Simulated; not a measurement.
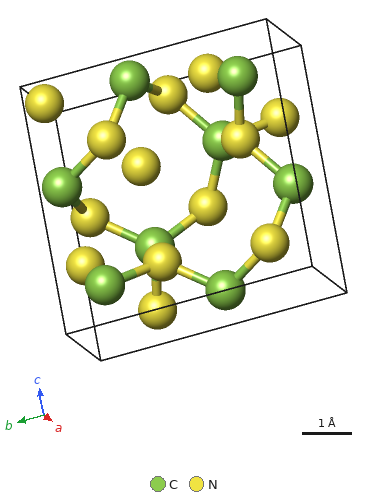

Starting frame of a dynamics run of a 20-atom cell of C₂N₃ (set up in Cmc2_1). It starts from the last geometry of an earlier run, with fresh velocities. Style: ball-and-stick. Shown: the simulation cell, from a free direction. Bonds to atoms that aren't drawn are left out.

Theory: DFT PBE, scalar-relativistic, plane waves, PAW.

Input file:
```yaml
crystal:
  lattice:
    - [0.0, 4.5524488486, 0.0]
    - [3.866867405, 2.2762244243, -4.0789304914]
    - [-3.866867405, 2.2762244243, -4.0789304914]
  atoms:
    - { symbol: C, position: [0.5889230184, 0.4197294434, 0.0822334833] }
    - { symbol: C, position: [0.0889230184, 0.9197294434, 0.5822334833] }
    - { symbol: C, position: [0.5889230184, 0.0822334833, 0.4197294434] }
    - { symbol: C, position: [0.0889230184, 0.5822334833, 0.9197294434] }
    - { symbol: C, position: [0.1591140549, 0.8322334833, 0.1697294434] }
    - { symbol: C, position: [0.6591140549, 0.3322334833, 0.6697294434] }
    - { symbol: C, position: [0.1591140549, 0.1697294434, 0.8322334833] }
    - { symbol: C, position: [0.6591140549, 0.6697294434, 0.3322334833] }
    - { symbol: "N", position: [0.4323352666, 0.6257160028, 0.2360031645] }
    - { symbol: "N", position: [0.9323352666, 0.1257160028, 0.7360031645] }
    - { symbol: "N", position: [0.4323352666, 0.2360031645, 0.6257160028] }
    - { symbol: "N", position: [0.9323352666, 0.7360031645, 0.1257160028] }
    - { symbol: "N", position: [0.9559455662, 0.9860031645, 0.3757160028] }
    - { symbol: "N", position: [0.4559455662, 0.4860031645, 0.8757160028] }
    - { symbol: "N", position: [0.9559455662, 0.3757160028, 0.9860031645] }
    - { symbol: "N", position: [0.4559455662, 0.8757160028, 0.4860031645] }
    - { symbol: "N", position: [0.3296866775, 0.955317906, 0.955317906], spin: 0.46 }
    - { symbol: "N", position: [0.8296866775, 0.455317906, 0.455317906], spin: 0.46 }
    - { symbol: "N", position: [0.0096775104, 0.705317906, 0.705317906], spin: 0.46 }
    - { symbol: "N", position: [0.5096775104, 0.205317906, 0.205317906], spin: 0.46 }
basis:
  ecutwfc: 420
kpoints:
  mp_grid: { grid: [4, 4, 4], shift: [0.5, 0.5, 0.5] }
hamiltonian:
  xc: pbe
scf:
  occupations: { method: fermi_dirac, width: 0.1034 }
  lower_state_search: "off"
  convergence: { dr2_threshold: 1.0e-07 }
output:
  forces: true
  stress: true
magnetization:
  spin_polarized: true
md:
  timestep: 2.0
  n_steps: 38
  ensemble: nvt_langevin
  temperature: 1200.0
  initial_velocities: maxwell_boltzmann
  seed: 58441
  friction: 0.02
```

Run as
```bash
dft run input.yaml --threads 4 --pin off --max-ram 9216MiB --backend cpu --events-out ev --progress --plain --runs-dir out
```

### Predict how the run goes.

Over the second half the temperature averages 1035 K (spread ±201 K). The potential energy in the second half lies on average 118 meV per atom above the first frame. The mean pressure there is −4.3 GPa. In the second half of the run the atoms are, in the root-mean-square, this far from where they began (common drift taken out): N 0.18 Å, C 0.10 Å. The run lasts only 76 fs, too short to tell vibration from diffusion.

Along the run (each row but the first and the last is the mean over the interval that it begins):

```tsv
time (fs)	potential energy (meV/atom)	T (K)	p (GPa)
0.0	0.0	1140	-15.1
12.0	84.2	715	-2.5
24.0	90.0	856	1.3
36.0	123.8	795	1.2
48.0	111.3	967	-2.1
60.0	105.9	1222	-7.3
72.0	130.1	1234	-11.4
```

The paths of the atoms, magnified 2 times:

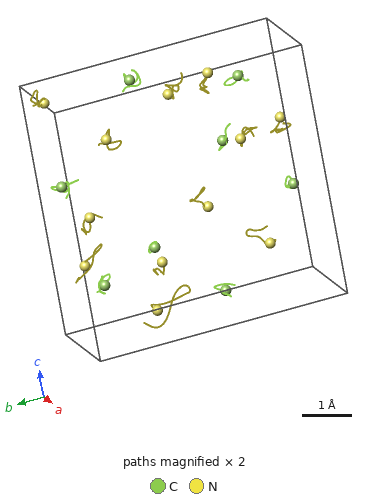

The run took 28 min on 4 threads of Arm Neoverse V1 (shared host), peak memory 1.8 GiB.
